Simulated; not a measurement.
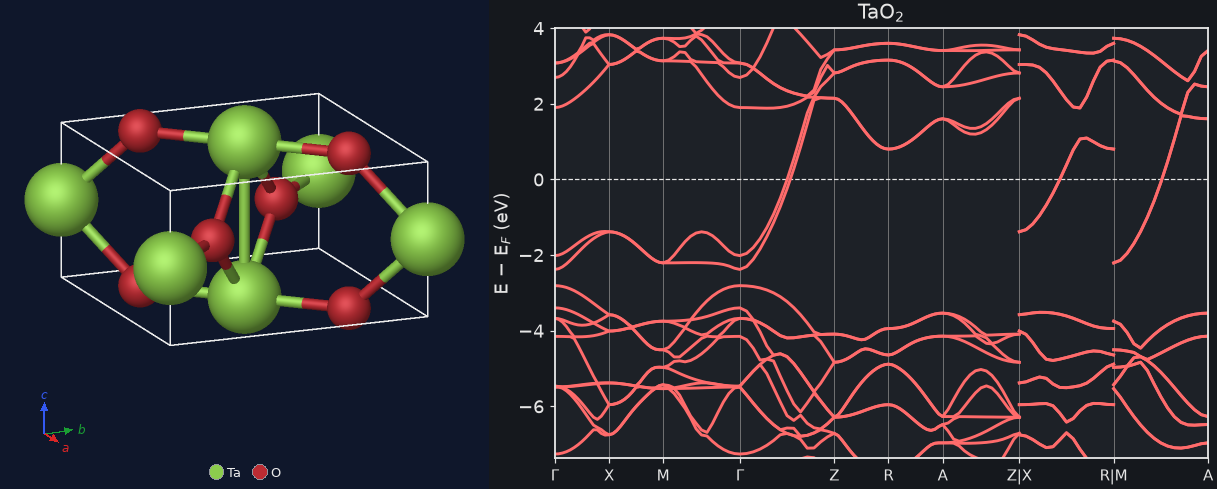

Band structure, beside the structure. Energies are counted from the Fermi level.

Structure: TaO2, space group P4_2/mnm, 6 atoms in the cell; a = 5.007 Å, c = 2.876 Å (tetragonal axes).

Level of theory: PBEsol, Ta d U = 6 eV, built-in PAW, no spin polarisation, no spin-orbit coupling, 6×6×9 k mesh, 420 eV cutoff, Fermi-Dirac smearing of 0.05 eV.

**Does this material conduct, going by its bands?**

A metal: 2 bands cross the Fermi level along this path.

**Which levels at Z lie nearest to the Fermi level?**

At Z the nearest levels lie 4.09 eV below and 2.14 eV above the Fermi level.

Spin-orbit coupling is left out, which matters for Ta. The PAW data sets were made with another functional. The cell comes from a database of computed structures, and whether it is the stable form of this composition wasn't checked.

The PBEsol+U band structure behind this (6 atoms in its input) took 11 s on 2 threads of Arm Neoverse V1, with a peak memory of 0.55 GiB. The host was shared with other jobs. The program was a development build.
